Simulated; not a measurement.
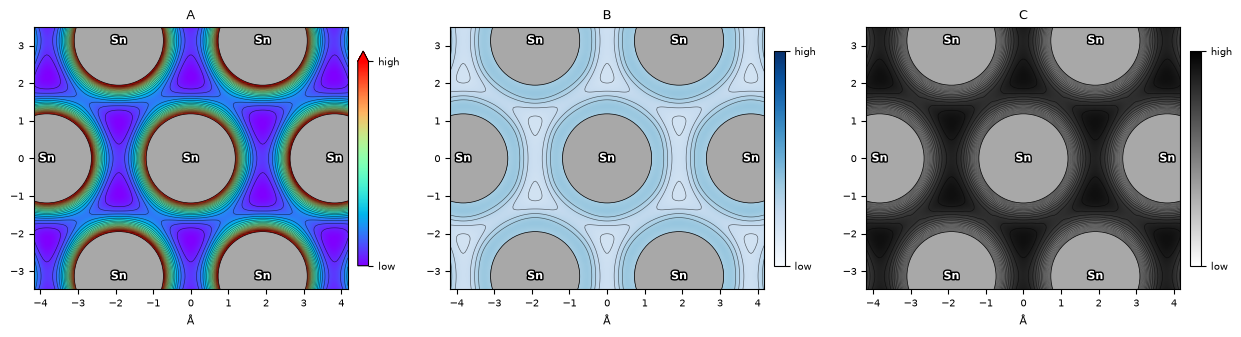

Sn: 3 fields on the (101) plane of the conventional cell, with unlabelled colour scales. Grey discs cover the atomic cores.

Space group Immm; a cell that goes back to a database of computed crystals (as listed there, or changed since), not necessarily the ambient phase; computed pressure about −5 GPa in this cell.

Method: Kohn-Sham DFT of a periodic cell, PBEsol with D3(BJ), built-in PAW.

```
Sn
1.0
     3.71972    0.00000    0.00000
     0.00000    3.82530    0.00000
     0.00000    0.00000    5.03781
Sn
2
Cartesian
  0.0000 0.0000 0.0000
  1.8599 1.9127 2.5189
```

Match the panels to the quantities (electron localisation function, electrostatic potential energy of an electron and valence pseudo-density).

Answer. Panel A: valence pseudo-density. Panel B: electron localisation function. Panel C: electrostatic potential energy of an electron (low next to the atoms, rising into the space between them). From the grid: Sn–Sn (3.67 Å): the density is about 0.09 e/Å³ at the midpoint; the ELF is about 0.25 at the midpoint; no localised pair shows between them. Sn–Sn (3.83 Å): the density is about 0.08 e/Å³ at the midpoint; the ELF is about 0.20 at the midpoint (no shared electron pair shows on this line).

Time and hardware: the run behind this took 9.6 s (wall time) on one thread of Arm Neoverse V1, with a peak memory of 0.35 GiB. The command was `dft run input.yaml --threads 1 --pin off --max-ram 2560MiB --backend cpu --events-out ev --progress --plain --runs-dir out`. The host was shared with other jobs. The program was a development build.
